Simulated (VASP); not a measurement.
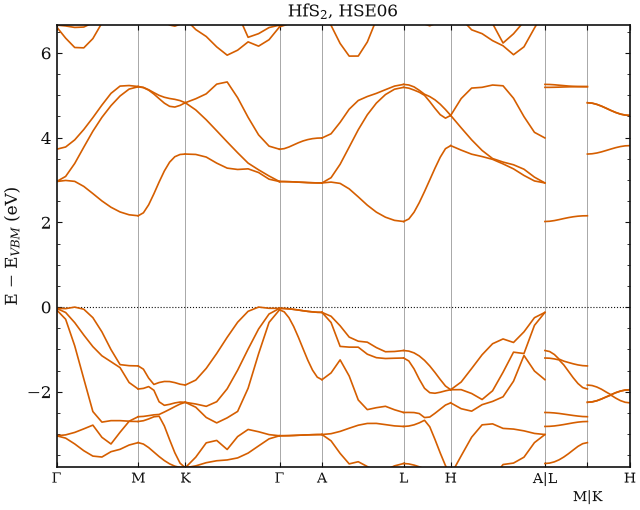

Band structure of CdI2-type HfS2, space group P-3m1 (No. 164), 3 atoms in the cell (a = 3.640 Å, c = 6.056 Å (hexagonal axes)). VASP 6.6.1; HSE06, VASP PAW PBE potentials, release 64 (Hf_pv, S), no spin polarisation, no spin-orbit coupling, 6×6×4 k mesh, 520 eV cutoff. Energies are counted from the top of the valence band.

A semiconductor. The gap along this path is 2.02 eV and indirect, from the valence-band top between K and Γ to the conduction-band bottom at L; the smallest direct gap is 2.90 eV, between Γ and M. At Γ the top valence band lies only 0.03 eV lower. The top valence band spans 2.1 eV and the lowest conduction band 1.8 eV. The direct gaps are 3.06 eV at A, 3.55 eV at M and 3.00 eV at Γ.

The PAW data sets were made with another functional. Spin-orbit coupling is left out, which matters for Hf. The k mesh is thin for exact exchange. The cell was derived from a database entry in an earlier step, so it needn't be the measured one.

The HSE06 band structure behind this (3 atoms in its input) took 2.5 h on one MPI rank of Intel Xeon Platinum 8488C (Sapphire Rapids). The command was `mpirun -np 1 vasp_std > vasp.out`. The host was shared with other jobs, which can slow a run.
